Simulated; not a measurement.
Geometry relaxation of BN (part 1 of 3)

BN (slab, 20 atoms in the cell), computed with DFT PBE+D3(BJ), scalar-relativistic, plane waves, PAW, no spin polarisation.

The structure derives from a Materials Project entry. The input holds or restrains some coordinates. It belongs to a series of runs on one base structure; here: lower part held, upper part relaxed from the bulk's places. Figures and captions count atoms from 1; the log counts them from 0 in places.

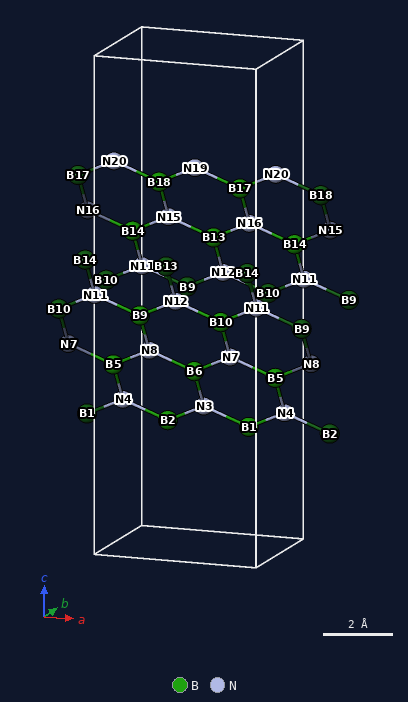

The structure as given in the input (ball-and-stick view of the cell of the calculation, with the vacuum cut short, seen slightly off an axis; neighbours outside the cell are drawn fainter; atoms are numbered from 1 in the order of the input). An atom can appear more than once, as a periodic image. Near neighbours in the periodic cell (some may lie outside the picture): B has 2 N at 1.45 Å; N has 3 B at 1.45 Å; B has 3 N at 1.45 Å; N has 2 B at 1.45 Å.

Key numbers

```json
{"quantity": "outcome", "value": "converged under the restraints of the input"}
{"quantity": "electrons treated", "value": "80"}
{"quantity": "free energy", "value": "−5413.3470 eV"}
{"quantity": "work function, top face", "value": "7.49 eV"}
{"quantity": "work function, bottom face", "value": "5.32 eV"}
{"quantity": "Fermi energy", "value": "−1.519 eV"}
{"quantity": "gap on the k-point mesh", "value": "none (metallic)"}
{"quantity": "final volume", "value": "456.96 Å³"}
{"quantity": "work function (upper face)", "value": "7.49 eV"}
{"quantity": "largest force (length of the vector) at the end, held atoms and coordinates included", "value": "1.476 eV/Å"}
{"quantity": "hardware", "value": "2 threads of Intel Xeon @ 2.90GHz (Ice Lake), 192 GiB of memory available, shared host"}
{"quantity": "wall time", "value": "2.8 min (CPU time 5.4 min)"}
{"quantity": "peak memory", "value": "0.93 GiB"}
```

Remarks

Warnings of the run: the exchange-correlation potential is rough where the density is thin.

Input
```yaml
crystal:
  lattice:
    - [5.0153698669, 0.0, 0.0]
    - [0.0, 3.9819559255, 0.0]
    - [0.0, 0.0, 22.8812391417]
  atoms:
    - { symbol: B, position: [0.75, 0.7032766584, 0.3277794508] }
    - { symbol: B, position: [0.25, 0.7032766584, 0.3277794508] }
    - { symbol: "N", position: [0.5, 0.6044970639, 0.3542484415] }
    - { symbol: "N", position: [0.0, 0.6044970639, 0.3542484415] }
    - { symbol: B, position: [0.0, 0.4066167272, 0.4072724777] }
    - { symbol: B, position: [0.5, 0.4066167272, 0.4072724777] }
    - { symbol: "N", position: [0.75, 0.3078371326, 0.4337414685] }
    - { symbol: "N", position: [0.25, 0.3078371326, 0.4337414685] }
    - { symbol: B, position: [0.25, 0.1099567959, 0.4867655046] }
    - { symbol: B, position: [0.75, 0.1099567959, 0.4867655046] }
    - { symbol: "N", position: [0.0, 0.0111772014, 0.5132344954] }
    - { symbol: "N", position: [0.5, 0.0111772014, 0.5132344954] }
    - { symbol: B, position: [0.5, 0.8132968647, 0.5662585315] }
    - { symbol: B, position: [0.0, 0.8132968647, 0.5662585315] }
    - { symbol: "N", position: [0.25, 0.7145172701, 0.5927275223] }
    - { symbol: "N", position: [0.75, 0.7145172701, 0.5927275223] }
    - { symbol: B, position: [0.75, 0.5166369334, 0.6457515585] }
    - { symbol: B, position: [0.25, 0.5166369334, 0.6457515585] }
    - { symbol: "N", position: [0.5, 0.4178573388, 0.6722205492] }
    - { symbol: "N", position: [0.0, 0.4178573388, 0.6722205492] }
basis:
  ecutwfc: 420
kpoints:
  mp_grid: { grid: [6, 7, 1] }
hamiltonian:
  xc: pbe
  dispersion: d3bj
scf:
  occupations: { method: gaussian, width: 0.05 }
output:
  forces: true
  eigenvalues: true
  write_density: true
  write_potential: true
  elf: true
  volumetric_format: npy
relax:
  adjacent_minimum: "off"
  f_tol: 0.02
  max_steps: 90
  constraints: [{ sites: [0, 1, 2, 3, 4, 5, 6, 7] }]
efield:
  axis: 3
  dipole_correction: true
  ramp_width: 0.04
```

Launch command:
```bash
dft run input.yaml --threads 2 --pin off --max-ram 5120MiB --backend cpu --events-out ev --progress --plain --runs-dir out
```

The program's output
```
Engine: dft, x86_64-unknown-linux-gnu
Pseudopotentials: kind: paw
Pseudopotential: B, paw, valence charge 3, recommended cutoff 420 eV (normal), B.paw
Pseudopotential: N, paw, valence charge 5, recommended cutoff 420 eV (normal), N.paw
Functional definition: PBE
  parameter kappa = 0.804
  parameter beta = 0.06672455060314922
  exchange = pbe_x(kappa = kappa, mu = beta*pi^2/3)
  correlation = pbe_c(beta = beta)
Crystal: 20 atoms, lattice volume = 456.961 Å³
Basis set: ecut = 420 eV, 8969 PW (Γ), exchange–correlation on 72×54×320 points (8 copies of the dense FFT grid, shifted against one another)
Bands: 60, of which v1, the nominal top of the filled ones, is band 40 counted from 1 (39 counted from 0)
Symmetry: 4 space group operations
Space group: Pm (ITA 6), of the structure as read, at distance tolerance 7.7e-5 Å
k-points: 16 of 42 (time reversal used)
Non-local potential: B, projectors of the file, l = 0: 2, l = 1: 2, l = 2: 1
Non-local potential: N, projectors of the file, l = 0: 2, l = 1: 2, l = 2: 1
PAW form: soft (Blöchl's): semilocal exchange-correlation on the pseudo side does not see the compensation charge
PAW one-centre angular grid: B, 110 points (default); XC on 64 Gauss nodes
PAW one-centre angular grid: N, 110 points (default); XC on 64 Gauss nodes
Initial density: superposition of atomic densities (neutral atoms: chi_scale 0, normalization atom), corrected by the library's trained network
Initial wavefunctions: pseudopotential atomic-orbital guess
Functional: x = pbe(κ = 0.804, μ = 0.2195149727645171), c = pbe(β = 0.06672455060314922)
SCF iter   1: F=—  HF=-5413.375393 eV  |F-HF|=—  |Δ(HF+E_count)|=         —  Δρ=2.16e-2  dr2=1.57e1  ethr=1.77e-3  p=-0.354 e·Å  D=-1.40e-1 V/Å  ΔV_dip=3.20 eV  dr2_dipole=8.87e0  V_vac-E_F(+/−)=8.19/4.99 eV  ⟨swp⟩=11.6  Hψ=6416  notcnv=0  defer=157
efield: sawtooth ramp at fractional position 0.9800 (placed from the atoms, in the widest stretch of the axis that holds none; the zero of the levels goes with the place), width 0.0400; the density the first Hamiltonian is built on has a dipole p = -0.354 e·Å; the dipole correction subtracts the counter field D = -1.40e-1 V/Å, which shifts the + side's vacuum level by +3.20 eV against the − side's; the planar-averaged density in the ramp window peaks in size at 1.3e-5 e/Å³
preconditioner: auto → LDOS  [insulator: Δε(μ)=0.068 eV  Ē_g=13.750 eV  σ=0.050 eV  W_gap=0.55  n_scr=66 (ndim 8)  ℏωp=15.5 eV  f_vac=0.530  D(μ)=4.87/eV (n_scr^D=20)  ε∞_Penn≈2.3  β→1.0]
SCF iter   2: F=—  HF=-5417.913419 eV  |F-HF|=—  |Δ(HF+E_count)|=    4.54e0  Δρ=6.89e-2  dr2=1.59e2  ethr=1.77e-3  p=-0.579 e·Å  D=-2.29e-1 V/Å  ΔV_dip=5.24 eV  dr2_dipole=9.39e1  V_vac-E_F(+/−)=8.44/3.20 eV  ⟨swp⟩=3.0  Hψ=1724  notcnv=0  defer=229  recentre
SCF iter   3: F=—  HF=-5413.182095 eV  |F-HF|=—  |Δ(HF+E_count)|=    4.73e0  Δρ=1.26e-2  dr2=8.70e0  ethr=1.77e-3  p=-0.379 e·Å  D=-1.50e-1 V/Å  ΔV_dip=3.44 eV  dr2_dipole=5.57e0  V_vac-E_F(+/−)=8.25/4.81 eV  ⟨swp⟩=2.3  Hψ=1483  notcnv=0  defer=206
SCF iter   4: F=—  HF=-5413.154439 eV  |F-HF|=—  |Δ(HF+E_count)|=   2.77e-2  Δρ=9.74e-3  dr2=5.29e0  ethr=1.77e-3  p=-0.366 e·Å  D=-1.45e-1 V/Å  ΔV_dip=3.31 eV  dr2_dipole=3.41e0  V_vac-E_F(+/−)=8.21/4.90 eV  ⟨swp⟩=1.4  Hψ=1072  notcnv=0  defer=194
SCF iter   5: F=—  HF=-5413.119702 eV  |F-HF|=—  |Δ(HF+E_count)|=   3.47e-2  Δρ=4.86e-3  dr2=4.79e-1  ethr=1.77e-3  p=-0.314 e·Å  D=-1.24e-1 V/Å  ΔV_dip=2.84 eV  dr2_dipole=2.49e-1  V_vac-E_F(+/−)=8.06/5.22 eV  ⟨swp⟩=1.2  Hψ=750  notcnv=0  defer=194
SCF iter   6: F=—  HF=-5413.116231 eV  |F-HF|=—  |Δ(HF+E_count)|=   3.47e-3  Δρ=1.90e-3  dr2=2.01e-1  ethr=5.98e-4  p=-0.315 e·Å  D=-1.25e-1 V/Å  ΔV_dip=2.85 eV  dr2_dipole=1.34e-1  V_vac-E_F(+/−)=8.05/5.20 eV  ⟨swp⟩=1.2  Hψ=749  notcnv=0  defer=213
SCF iter   7: F=—  HF=-5413.115291 eV  |F-HF|=—  |Δ(HF+E_count)|=   9.40e-4  Δρ=1.63e-3  dr2=1.63e-1  ethr=2.51e-4  p=-0.306 e·Å  D=-1.21e-1 V/Å  ΔV_dip=2.77 eV  dr2_dipole=1.06e-1  V_vac-E_F(+/−)=8.02/5.25 eV  ⟨swp⟩=1.4  Hψ=919  notcnv=0  defer=210
SCF iter   8: F=—  HF=-5413.114255 eV  |F-HF|=—  |Δ(HF+E_count)|=   1.04e-3  Δρ=5.29e-4  dr2=1.58e-2  ethr=2.03e-4  p=-0.294 e·Å  D=-1.16e-1 V/Å  ΔV_dip=2.66 eV  dr2_dipole=9.75e-3  V_vac-E_F(+/−)=7.98/5.31 eV  ⟨swp⟩=1.2  Hψ=753  notcnv=0  defer=210
SCF iter   9: F=—  HF=-5413.114195 eV  |F-HF|=—  |Δ(HF+E_count)|=   6.06e-5  Δρ=5.04e-4  dr2=1.43e-2  ethr=1.98e-5  p=-0.290 e·Å  D=-1.15e-1 V/Å  ΔV_dip=2.63 eV  dr2_dipole=8.55e-3  V_vac-E_F(+/−)=7.96/5.33 eV  ⟨swp⟩=1.0  Hψ=773  notcnv=0  defer=210
SCF iter  10: F=—  HF=-5413.114077 eV  |F-HF|=—  |Δ(HF+E_count)|=   1.18e-4  Δρ=1.79e-4  dr2=2.67e-4  ethr=1.79e-5  p=-0.287 e·Å  D=-1.14e-1 V/Å  ΔV_dip=2.60 eV  dr2_dipole=9.28e-5  V_vac-E_F(+/−)=7.95/5.36 eV  ⟨swp⟩=1.0  Hψ=750  notcnv=0  defer=210
SCF iter  11: F=—  HF=-5413.114340 eV  |F-HF|=—  |Δ(HF+E_count)|=   2.63e-4  Δρ=9.93e-5  dr2=7.34e-5  ethr=3.34e-7  p=-0.287 e·Å  D=-1.14e-1 V/Å  ΔV_dip=2.60 eV  dr2_dipole=6.74e-7  V_vac-E_F(+/−)=7.95/5.36 eV  ⟨swp⟩=1.9  Hψ=1086  notcnv=0  defer=209
SCF iter  12: F=—  HF=-5413.114357 eV  |F-HF|=—  |Δ(HF+E_count)|=   1.63e-5  Δρ=7.47e-5  dr2=2.08e-4  ethr=9.18e-8  p=-0.287 e·Å  D=-1.14e-1 V/Å  ΔV_dip=2.60 eV  dr2_dipole=9.34e-5  V_vac-E_F(+/−)=7.96/5.35 eV  ⟨swp⟩=2.0  Hψ=1111  notcnv=0  defer=209  recentre
SCF iter  13: F=-5413.114358 eV  HF=-5413.114361 eV  |F-HF|=3.13e-6  |Δ(HF+E_count)|=   4.36e-6  Δρ=2.49e-5  dr2=7.32e-6  ethr=1.25e-8  p=-0.288 e·Å  D=-1.14e-1 V/Å  ΔV_dip=2.61 eV  dr2_dipole=7.25e-8  V_vac-E_F(+/−)=7.96/5.35 eV  ⟨swp⟩=26.5  Hψ=10678  notcnv=0
SCF 1 converged in 13 iterations: F = -5413.114358 eV  dr2 = 7.32e-6
  greatest PAW one-centre occupation: 0.816 electrons in one spin orbital (limit 2), on the N atom at site 19 (counted from 0), in its partial waves of l = 0
relax step   1: F+E_penalty+E_count = -5413.11435787 eV  Δ(F+E_penalty+E_count) = +0.000e0 eV  max|allowed force component| = 2.350e0 eV/Å  Δτ_max = 0.0000 Å  (13 SCF iters, dr2 threshold 1.00e-5 eV, accepted)
Initial density: handed on by an earlier stage of this run
Initial wavefunctions: those handed on with the density
iter 1 solved again at ethr=2.62e-4 eV; its pass at ethr=3.10e-3 eV (dr2=2.09e-1 eV) is discarded
SCF iter   1: F=—  HF=-5413.302966 eV  |F-HF|=—  |Δ(HF+E_count)|=         —  Δρ=9.08e-3  dr2=2.10e-1  ethr=2.62e-4  p=-0.288 e·Å  D=-1.14e-1 V/Å  ΔV_dip=2.61 eV  dr2_dipole=1.35e-4  V_vac-E_F(+/−)=7.96/5.35 eV  ⟨swp⟩=1.1  Hψ=3013  notcnv=0  defer=215
efield: sawtooth ramp at fractional position 0.9800 (handed on by an earlier solve), width 0.0400; the density the first Hamiltonian is built on has a dipole p = -0.288 e·Å; the dipole correction subtracts the counter field D = -1.14e-1 V/Å, which shifts the + side's vacuum level by +2.61 eV against the − side's; the planar-averaged density in the ramp window peaks in size at 1.4e-6 e/Å³
preconditioner: auto → LDOS  [metal: Δε(μ)=0.018 eV  Ē_g=13.758 eV  σ=0.050 eV  W_gap=0.20  n_scr=66 (ndim 8)  ℏωp=15.5 eV  f_vac=0.530  D(μ)=21.46/eV (n_scr^D=174)  β→1.0]
SCF iter   2: F=—  HF=-5413.286608 eV  |F-HF|=—  |Δ(HF+E_count)|=   1.64e-2  Δρ=8.74e-3  dr2=3.26e-1  ethr=2.62e-4  p=-0.276 e·Å  D=-1.09e-1 V/Å  ΔV_dip=2.50 eV  dr2_dipole=8.59e-2  V_vac-E_F(+/−)=7.83/5.33 eV  ⟨swp⟩=2.8  Hψ=1382  notcnv=0  defer=215
SCF iter   3: F=—  HF=-5413.244628 eV  |F-HF|=—  |Δ(HF+E_count)|=   4.20e-2  Δρ=1.07e-3  dr2=5.20e-3  ethr=2.62e-4  p=-0.276 e·Å  D=-1.09e-1 V/Å  ΔV_dip=2.50 eV  dr2_dipole=1.30e-3  V_vac-E_F(+/−)=7.85/5.34 eV  ⟨swp⟩=2.0  Hψ=1314  notcnv=0  defer=215
SCF iter   4: F=—  HF=-5413.245013 eV  |F-HF|=—  |Δ(HF+E_count)|=   3.85e-4  Δρ=8.47e-4  dr2=6.61e-3  ethr=6.50e-6  p=-0.272 e·Å  D=-1.08e-1 V/Å  ΔV_dip=2.46 eV  dr2_dipole=2.06e-3  V_vac-E_F(+/−)=7.81/5.34 eV  ⟨swp⟩=1.2  Hψ=966  notcnv=0  defer=215
SCF iter   5: F=—  HF=-5413.244875 eV  |F-HF|=—  |Δ(HF+E_count)|=   1.39e-4  Δρ=7.11e-4  dr2=3.30e-3  ethr=6.50e-6  p=-0.270 e·Å  D=-1.07e-1 V/Å  ΔV_dip=2.45 eV  dr2_dipole=6.63e-4  V_vac-E_F(+/−)=7.79/5.34 eV  ⟨swp⟩=1.0  Hψ=759  notcnv=0  defer=215
SCF iter   6: F=—  HF=-5413.244842 eV  |F-HF|=—  |Δ(HF+E_count)|=   3.23e-5  Δρ=4.26e-4  dr2=2.09e-3  ethr=4.12e-6  p=-0.265 e·Å  D=-1.05e-1 V/Å  ΔV_dip=2.40 eV  dr2_dipole=8.36e-4  V_vac-E_F(+/−)=7.73/5.34 eV  ⟨swp⟩=2.0  Hψ=828  notcnv=0  defer=215
SCF iter   7: F=—  HF=-5413.244847 eV  |F-HF|=—  |Δ(HF+E_count)|=   5.14e-6  Δρ=2.89e-4  dr2=8.92e-4  ethr=2.62e-6  p=-0.264 e·Å  D=-1.05e-1 V/Å  ΔV_dip=2.39 eV  dr2_dipole=2.24e-4  V_vac-E_F(+/−)=7.73/5.33 eV  ⟨swp⟩=1.1  Hψ=747  notcnv=0  defer=215
SCF iter   8: F=—  HF=-5413.244789 eV  |F-HF|=—  |Δ(HF+E_count)|=   5.84e-5  Δρ=1.85e-4  dr2=2.84e-4  ethr=1.12e-6  p=-0.265 e·Å  D=-1.05e-1 V/Å  ΔV_dip=2.40 eV  dr2_dipole=4.88e-8  V_vac-E_F(+/−)=7.73/5.33 eV  ⟨swp⟩=2.1  Hψ=1004  notcnv=0  defer=215
SCF iter   9: F=—  HF=-5413.244777 eV  |F-HF|=—  |Δ(HF+E_count)|=   1.18e-5  Δρ=1.10e-4  dr2=2.30e-4  ethr=3.55e-7  p=-0.266 e·Å  D=-1.05e-1 V/Å  ΔV_dip=2.41 eV  dr2_dipole=7.08e-5  V_vac-E_F(+/−)=7.74/5.33 eV  ⟨swp⟩=2.3  Hψ=1185  notcnv=0  defer=215
SCF iter  10: F=—  HF=-5413.244778 eV  |F-HF|=—  |Δ(HF+E_count)|=   8.04e-7  Δρ=8.56e-5  dr2=1.17e-4  ethr=2.87e-7  p=-0.267 e·Å  D=-1.06e-1 V/Å  ΔV_dip=2.42 eV  dr2_dipole=5.00e-5  V_vac-E_F(+/−)=7.75/5.33 eV  ⟨swp⟩=1.0  Hψ=745  notcnv=0  defer=215
SCF iter  11: F=-5413.244770 eV  HF=-5413.244775 eV  |F-HF|=5.00e-6  |Δ(HF+E_count)|=   3.35e-6  Δρ=4.41e-5  dr2=1.40e-5  ethr=1.25e-7  p=-0.267 e·Å  D=-1.06e-1 V/Å  ΔV_dip=2.42 eV  dr2_dipole=2.15e-6  V_vac-E_F(+/−)=7.75/5.33 eV  ⟨swp⟩=22.8  Hψ=9959  notcnv=0
SCF 2 converged in 11 iterations: F = -5413.244770 eV  dr2 = 1.40e-5
[... from here on the iterations of each SCF are left out, up to the last one ...]
relax step   2: F+E_penalty+E_count = -5413.24476968 eV  Δ(F+E_penalty+E_count) = -1.304e-1 eV  max|allowed force component| = 1.210e0 eV/Å  Δτ_max = 0.0729 Å  (11 SCF iters, dr2 threshold 1.00e-4 eV, accepted)
efield: sawtooth ramp at fractional position 0.9800 (handed on by an earlier solve), width 0.0400; the density the first Hamiltonian is built on has a dipole p = -0.267 e·Å; the dipole correction subtracts the counter field D = -1.06e-1 V/Å, which shifts the + side's vacuum level by +2.42 eV against the − side's; the planar-averaged density in the ramp window peaks in size at 1.6e-6 e/Å³
preconditioner: auto → LDOS  [metal: Δε(μ)=0.007 eV  Ē_g=13.729 eV  σ=0.050 eV  W_gap=0.08  n_scr=66 (ndim 8)  ℏωp=15.5 eV  f_vac=0.531  D(μ)=24.87/eV (n_scr^D=224)  β→1.0]
SCF 3 converged in 11 iterations: F = -5413.330622 eV  dr2 = 4.87e-5
```
